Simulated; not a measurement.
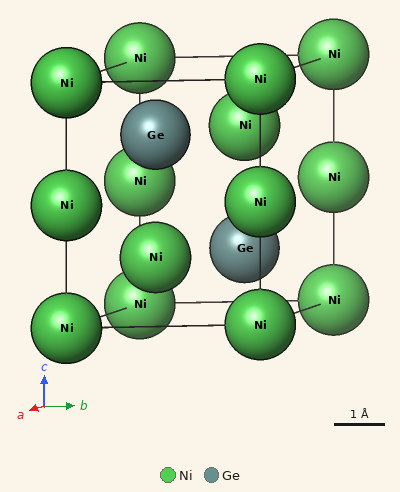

Fig. 1: The structure as given in the input (spheres-only view of the cell of the calculation, seen slightly off an axis). An atom can appear more than once, as a periodic image.

Run report: Ni$_{2}$Ge, geometry relaxation (part 1 of 2)

- system: Ni$_{2}$Ge (P6₃/mmc, 6 atoms in the cell)
- method: DFT r2SCAN, scalar-relativistic, plane waves, PAW, no spin polarisation

The structure derives from a Materials Project entry. It belongs to a series of runs on one base structure; here: volume × 0.97, shape and atoms relaxed.

### What the program printed
```
Engine: dft, x86_64-unknown-linux-gnu
Pseudopotentials: kind: paw
Pseudopotential: Ni, paw, valence charge 18, recommended cutoff 500 eV (meta_gga), Ni.paw
Pseudopotential: Ge, paw, valence charge 14, recommended cutoff 500 eV (meta_gga), Ge.paw
Functional definition: r2SCAN
  parameter k0 = 0.174
  parameter k1 = 0.065
  parameter a1 = 4.9479
  exchange = r2scan_x(k0 = k0, k1 = k1, a1 = a1)
  correlation = r2scan_c
Crystal: 6 atoms, lattice volume = 66.968 Å³
Basis set: ecut = 500 eV, 1681 PW (Γ), exchange–correlation on 120×120×160 points (64 copies of the dense FFT grid, shifted against one another)
Bands: 60, of which v1, the nominal top of the filled ones, is band 50 counted from 1 (49 counted from 0)
Symmetry: 24 space group operations
Space group: P63/mmc (ITA 194), of the structure as read, at distance tolerance 4.1e-5 Å
k-points: 95 of 1152
Non-local potential: Ni, projectors of the file, l = 0: 3, l = 1: 2, l = 2: 3, l = 3: 1
Non-local potential: Ge, projectors of the file, l = 0: 2, l = 1: 2, l = 2: 3, l = 3: 1
PAW form: soft (Blöchl's): semilocal exchange-correlation on the pseudo side does not see the compensation charge
PAW frozen core: Ni, regenerated for the run's functional (the file was generated under x = pbe(κ = 0.804, μ = 0.2195149727645171), c = pbe(β = 0.06672455060314922))
PAW frozen core: Ge, regenerated for the run's functional (the file was generated under x = pbe(κ = 0.804, μ = 0.2195149727645171), c = pbe(β = 0.06672455060314922))
PAW one-centre angular grid: Ni, 590 points (default); XC on 160 Gauss nodes
PAW one-centre angular grid: Ge, 590 points (default); XC on 160 Gauss nodes
Initial density: superposition of atomic densities (neutral atoms: chi_scale 0, normalization atom), corrected by the library's trained network
Initial wavefunctions: pseudopotential atomic-orbital guess
Functional: x = r2scan, c = r2scan; τ floored in thin density (d = 2e-4 eV/Å³)
SCF iter   1: F=—  HF=-31988.049848 eV  |F-HF|=—  |Δ(HF+E_count)|=         —  Δρ=2.81e-2  dr2=3.61e-1  dr2_τ=1.99e-1  ethr=1.77e-3  ⟨swp⟩=5.3  Hψ=18699  notcnv=0  defer=124
preconditioner: auto → Kerker (q_TF=auto, 2.917 Å⁻¹)  [metal: Δε(μ)=0.023 eV  Ē_g=15.310 eV  σ=0.100 eV  W_gap=0.13  n_scr=22 (ndim 8)  ℏωp=37.4 eV  f_vac=0.000  D(μ)=3.41/eV (n_scr^D=22)]
SCF iter   2: F=—  HF=-31988.341598 eV  |F-HF|=—  |Δ(HF+E_count)|=   2.92e-1  Δρ=2.54e-2  dr2=3.07e-1  dr2_τ=3.49e-3  ethr=3.61e-4  ⟨swp⟩=2.7  Hψ=11846  notcnv=0  defer=324
SCF iter   3: F=—  HF=-31988.330101 eV  |F-HF|=—  |Δ(HF+E_count)|=   1.15e-2  Δρ=2.17e-2  dr2=2.35e-1  dr2_τ=1.11e-3  ethr=3.07e-4  ⟨swp⟩=2.1  Hψ=7556  notcnv=0  defer=324
SCF iter   4: F=—  HF=-31988.315684 eV  |F-HF|=—  |Δ(HF+E_count)|=   1.44e-2  Δρ=9.15e-3  dr2=4.07e-2  dr2_τ=3.17e-4  ethr=2.35e-4  ⟨swp⟩=2.0  Hψ=6823  notcnv=0  defer=326
SCF iter   5: F=—  HF=-31988.311014 eV  |F-HF|=—  |Δ(HF+E_count)|=   4.67e-3  Δρ=1.34e-3  dr2=2.51e-4  dr2_τ=4.27e-5  ethr=4.07e-5  ⟨swp⟩=1.9  Hψ=6284  notcnv=0  defer=326
SCF iter   6: F=—  HF=-31988.311562 eV  |F-HF|=—  |Δ(HF+E_count)|=   5.48e-4  Δρ=8.17e-4  dr2=1.21e-4  dr2_τ=5.20e-6  ethr=2.51e-7  ⟨swp⟩=2.0  Hψ=10171  notcnv=0  defer=326
SCF iter   7: F=—  HF=-31988.311828 eV  |F-HF|=—  |Δ(HF+E_count)|=   2.66e-4  Δρ=4.87e-4  dr2=9.75e-5  dr2_τ=9.90e-7  ethr=1.21e-7  ⟨swp⟩=2.0  Hψ=10133  notcnv=0  defer=326
SCF iter   8: F=—  HF=-31988.311824 eV  |F-HF|=—  |Δ(HF+E_count)|=   4.33e-6  Δρ=9.33e-5  dr2=5.46e-6  dr2_τ=9.40e-8  ethr=9.75e-8  ⟨swp⟩=2.0  Hψ=6142  notcnv=0  defer=326
SCF iter   9: F=—  HF=-31988.311824 eV  |F-HF|=—  |Δ(HF+E_count)|=   1.09e-7  Δρ=2.22e-5  dr2=2.41e-7  dr2_τ=8.47e-9  ethr=5.46e-9  ⟨swp⟩=1.0  Hψ=5426  notcnv=0  defer=326
SCF iter  10: F=—  HF=-31988.311824 eV  |F-HF|=—  |Δ(HF+E_count)|=   5.11e-8  Δρ=1.93e-5  dr2=1.73e-7  dr2_τ=1.11e-9  ethr=1.00e-10  ⟨swp⟩=13.8  Hψ=44011  notcnv=0
SCF iter  11: F=-31988.311824 eV  HF=-31988.311824 eV  |F-HF|=1.68e-8  |Δ(HF+E_count)|=   9.49e-9  Δρ=6.71e-6  dr2=2.22e-8  dr2_τ=1.25e-10  ethr=1.00e-10  ⟨swp⟩=6.2  Hψ=35355  notcnv=0
SCF 1 converged in 11 iterations: F = -31988.311824 eV  dr2 = 2.22e-8
  greatest PAW one-centre occupation: 1.002 electrons in one spin orbital (limit 2), on the Ni atom at site 1 (counted from 0), in its partial waves of l = 1
relax step   1: F+E_penalty+E_count = -31988.31182400 eV  Δ(F+E_penalty+E_count) = +0.000e0 eV  max|allowed force component| = 7.710e-17 eV/Å  Δτ_max = 0.0000 Å  P = +6.518 GPa  Ω = 66.968 Å³  fix = [volume]  reactions: volume +6.518 GPa  (11 SCF iters, dr2 threshold 1.00e-7 eV, accepted)
Initial density: handed on by an earlier stage of this run
Initial wavefunctions: those handed on with the density
iter 1 solved again at ethr=2.02e-8 eV; its pass at ethr=3.10e-3 eV (dr2=2.02e-5 eV) is discarded
SCF iter   1: F=—  HF=-31988.312152 eV  |F-HF|=—  |Δ(HF+E_count)|=         —  Δρ=2.52e-4  dr2=1.99e-5  dr2_τ=8.40e-5  ethr=2.02e-8  ⟨swp⟩=3.1  Hψ=26305  notcnv=0
preconditioner: auto → Kerker (q_TF=auto, 2.917 Å⁻¹)  [metal: Δε(μ)=0.005 eV  Ē_g=15.247 eV  σ=0.100 eV  W_gap=0.03  n_scr=22 (ndim 8)  ℏωp=37.4 eV  f_vac=0.000  D(μ)=3.54/eV (n_scr^D=22)]
SCF iter   2: F=—  HF=-31988.312237 eV  |F-HF|=—  |Δ(HF+E_count)|=   8.56e-5  Δρ=1.48e-4  dr2=6.74e-6  dr2_τ=2.55e-7  ethr=1.99e-8  ⟨swp⟩=2.0  Hψ=10449  notcnv=0
SCF iter   3: F=—  HF=-31988.312241 eV  |F-HF|=—  |Δ(HF+E_count)|=   3.34e-6  Δρ=2.77e-4  dr2=3.96e-5  dr2_τ=1.46e-7  ethr=6.74e-9  ⟨swp⟩=2.1  Hψ=8750  notcnv=0  recentre
SCF iter   4: F=—  HF=-31988.312238 eV  |F-HF|=—  |Δ(HF+E_count)|=   2.58e-6  Δρ=4.77e-5  dr2=8.30e-7  dr2_τ=1.62e-8  ethr=6.74e-9  ⟨swp⟩=2.0  Hψ=7396  notcnv=0
SCF iter   5: F=-31988.312238 eV  HF=-31988.312238 eV  |F-HF|=4.82e-9  |Δ(HF+E_count)|=   4.39e-8  Δρ=1.40e-5  dr2=7.54e-8  dr2_τ=1.70e-9  ethr=6.00e-10  ⟨swp⟩=9.5  Hψ=41714  notcnv=0
SCF 2 converged in 5 iterations: F = -31988.312238 eV  dr2 = 7.54e-8
relax step   2: F+E_penalty+E_count = -31988.31223797 eV  Δ(F+E_penalty+E_count) = -4.140e-4 eV  max|allowed force component| = 3.855e-16 eV/Å  Δτ_max = 0.0000 Å  P = +6.476 GPa  Ω = 66.968 Å³  energy of the carried Pulay correction = -3.765e-6 eV  fix = [volume]  reactions: volume +6.476 GPa  (5 SCF iters, dr2 threshold 6.00e-7 eV, accepted)
iter 1 solved again at ethr=4.78e-8 eV; its pass at ethr=3.10e-3 eV (dr2=4.78e-5 eV) is discarded
SCF iter   1: F=—  HF=-31988.312274 eV  |F-HF|=—  |Δ(HF+E_count)|=         —  Δρ=3.78e-4  dr2=4.70e-5  dr2_τ=1.84e-4  ethr=4.78e-8  ⟨swp⟩=3.1  Hψ=26650  notcnv=0
preconditioner: auto → Kerker (q_TF=auto, 2.917 Å⁻¹)  [metal: Δε(μ)=0.005 eV  Ē_g=15.245 eV  σ=0.100 eV  W_gap=0.03  n_scr=22 (ndim 8)  ℏωp=37.4 eV  f_vac=0.000  D(μ)=3.53/eV (n_scr^D=22)]
SCF iter   2: F=—  HF=-31988.312458 eV  |F-HF|=—  |Δ(HF+E_count)|=   1.84e-4  Δρ=2.20e-4  dr2=1.53e-5  dr2_τ=5.73e-7  ethr=4.70e-8  ⟨swp⟩=2.0  Hψ=10449  notcnv=0
SCF iter   3: F=—  HF=-31988.312465 eV  |F-HF|=—  |Δ(HF+E_count)|=   7.16e-6  Δρ=4.05e-4  dr2=8.55e-5  dr2_τ=3.13e-7  ethr=1.53e-8  ⟨swp⟩=2.0  Hψ=8751  notcnv=0  recentre
SCF iter   4: F=—  HF=-31988.312460 eV  |F-HF|=—  |Δ(HF+E_count)|=   5.53e-6  Δρ=7.34e-5  dr2=2.07e-6  dr2_τ=3.56e-8  ethr=1.53e-8  ⟨swp⟩=2.0  Hψ=7383  notcnv=0
SCF iter   5: F=-31988.312460 eV  HF=-31988.312460 eV  |F-HF|=7.38e-9  |Δ(HF+E_count)|=   9.81e-8  Δρ=2.33e-5  dr2=2.09e-7  dr2_τ=4.03e-9  ethr=4.76e-10  ⟨swp⟩=8.0  Hψ=40520  notcnv=0
SCF 3 converged in 5 iterations: F = -31988.312460 eV  dr2 = 2.09e-7
relax step   3: F+E_penalty+E_count = -31988.31245978 eV  Δ(F+E_penalty+E_count) = -2.218e-4 eV  max|allowed force component| = 2.991e-16 eV/Å  Δτ_max = 0.0000 Å  P = +6.417 GPa  Ω = 66.968 Å³  energy of the carried Pulay correction = -9.338e-6 eV  fix = [volume]  reactions: volume +6.417 GPa  (5 SCF iters, dr2 threshold 4.76e-7 eV, accepted)
Initial wavefunctions: pseudopotential atomic-orbital guess (no wavefunctions were taken with the density)
iter 1 solved again at ethr=8.07e-8 eV; its pass at ethr=3.10e-3 eV (dr2=8.07e-5 eV) is discarded
SCF iter   1: F=—  HF=-31988.312472 eV  |F-HF|=—  |Δ(HF+E_count)|=         —  Δρ=2.56e-5  dr2=2.14e-7  dr2_τ=3.94e-8  ethr=8.07e-8  ⟨swp⟩=3.9  Hψ=34897  notcnv=0
preconditioner: auto → Kerker (q_TF=auto, 2.917 Å⁻¹)  [metal: Δε(μ)=0.006 eV  Ē_g=15.245 eV  σ=0.100 eV  W_gap=0.03  n_scr=22 (ndim 8)  ℏωp=37.4 eV  f_vac=0.000  D(μ)=3.53/eV (n_scr^D=22)]
SCF iter   2: F=—  HF=-31988.312472 eV  |F-HF|=—  |Δ(HF+E_count)|=   5.65e-7  Δρ=1.61e-5  dr2=1.18e-7  dr2_τ=4.16e-9  ethr=2.14e-10  ⟨swp⟩=2.3  Hψ=10476  notcnv=0
SCF iter   3: F=—  HF=-31988.312472 eV  |F-HF|=—  |Δ(HF+E_count)|=   3.45e-8  Δρ=2.60e-5  dr2=3.10e-7  dr2_τ=2.20e-9  ethr=1.18e-10  ⟨swp⟩=2.0  Hψ=7468  notcnv=0  recentre
SCF iter   4: F=—  HF=-31988.312472 eV  |F-HF|=—  |Δ(HF+E_count)|=   1.84e-9  Δρ=1.86e-5  dr2=1.80e-7  dr2_τ=6.60e-10  ethr=1.18e-10  ⟨swp⟩=2.0  Hψ=7485  notcnv=0
SCF iter   5: F=—  HF=-31988.312472 eV  |F-HF|=—  |Δ(HF+E_count)|=   1.35e-8  Δρ=3.35e-6  dr2=4.72e-9  dr2_τ=1.12e-10  ethr=1.18e-10  ⟨swp⟩=2.0  Hψ=6306  notcnv=0
SCF iter   6: F=—  HF=-31988.312472 eV  |F-HF|=—  |Δ(HF+E_count)|=  8.26e-10  Δρ=2.90e-6  dr2=3.89e-9  dr2_τ=2.65e-11  ethr=4.72e-12  ⟨swp⟩=2.0  Hψ=7668  notcnv=0
SCF iter   7: F=-31988.312472 eV  HF=-31988.312472 eV  |F-HF|=1.60e-10  |Δ(HF+E_count)|=  1.60e-10  Δρ=6.55e-7  dr2=1.86e-10  dr2_τ=2.73e-12  ethr=1.00e-12  ⟨swp⟩=6.0  Hψ=32050  notcnv=0
SCF 4 converged in 7 iterations: F = -31988.312472 eV  dr2 = 1.86e-10
relax step   4: F+E_penalty+E_count = -31988.31247190 eV  Δ(F+E_penalty+E_count) = -1.212e-5 eV  max|allowed force component| = 2.729e-16 eV/Å  Δτ_max = 0.0000 Å  P = +6.418 GPa  Ω = 66.968 Å³  fix = [volume]  reactions: volume +6.418 GPa  stress off target by 4.72e-3 GPa on what of the cell is left free  SCF on the basis re-selected at this cell (its energy is not comparable with the rows above)  (7 SCF iters)
```

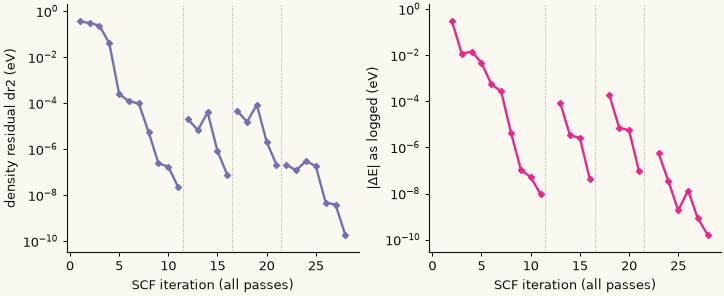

Fig. 2: Convergence of the self-consistent field: density residual dr2 and size of the energy change against the SCF iteration. The dotted lines part the SCF passes of the relaxation: geometry steps, rejected trials and re-solves on a re-selected basis. The passes take 11, 5, 5 and 7 iterations.

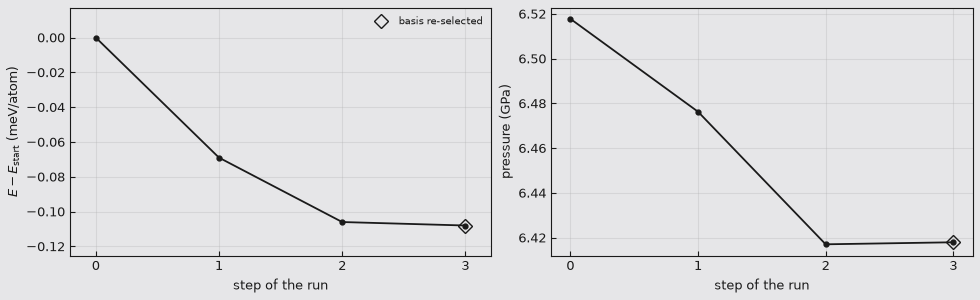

Fig. 3: Progress of the relaxation, step by step (the first geometry is step 0 here and step 1 in the log). No atom moves by more than 0.005 Å relative to the cell. Among the contacts that change: Ni1–Ge5 2.493 → 2.486 Å, Ni3–Ni4 2.493 → 2.486 Å. The space group stays P6_3/mmc (No. 194). After 2 geometry steps the energy has fallen by 0.1 meV per atom. All forces vanish by symmetry, so only the cell relaxes. The pressure goes from 6.52 to 6.42 GPa. A last SCF at the same geometry on a re-selected plane-wave basis shifts the energy by next to nothing (0.0 meV per atom). (Atoms are counted from 1 in the order of the input.)

```
basis re-selected at this cell: Δ(F+E_penalty+E_count) = -1.212e-5 eV, ΔP = +0.001 GPa vs the last step (what re-selecting the basis moved, of the pressure what is left beyond the Pulay correction that the steps carried, after the strain that the cell walked since its last selection, with what the two solves' SCF thresholds leave and, on support functions, any second-order correction that the steps lacked; it is no measure of the basis error at this ecutwfc). This SCF's stress stands 4.72e-3 GPa from its target on what of the cell is left free (relax.cell.stress_tol is 1.00e-1 GPa) and its largest allowed force component is 2.73e-16 eV/Å (relax.f_tol is 1.00e-2 eV/Å): within both
SCF converged after 7 iterations
Free energy (F): -31988.312472 eV
Harris-Foulkes:  -31988.312472 eV  (|F-HF|=1.60e-10)
Internal energy: -31988.294803 eV  (E = F + TS)
E sigma→0 (E₀):  -31988.303638 eV
Entropy (-TS):   -0.017669 eV (-2.945 meV/atom)
Fermi energy:    18.736197 eV
```

Timing: the r2SCAN fixed-volume relaxation behind this (6 atoms in its input) took 7.3 min on one thread of AMD EPYC (Zen 3), with a peak memory of 0.8 GiB. Launch command: `dft run input.yaml --threads 1 --pin off --max-ram 2560MiB --backend cpu --events-out ev --progress --plain --runs-dir out`. The host was shared with other jobs. The program was a development build.
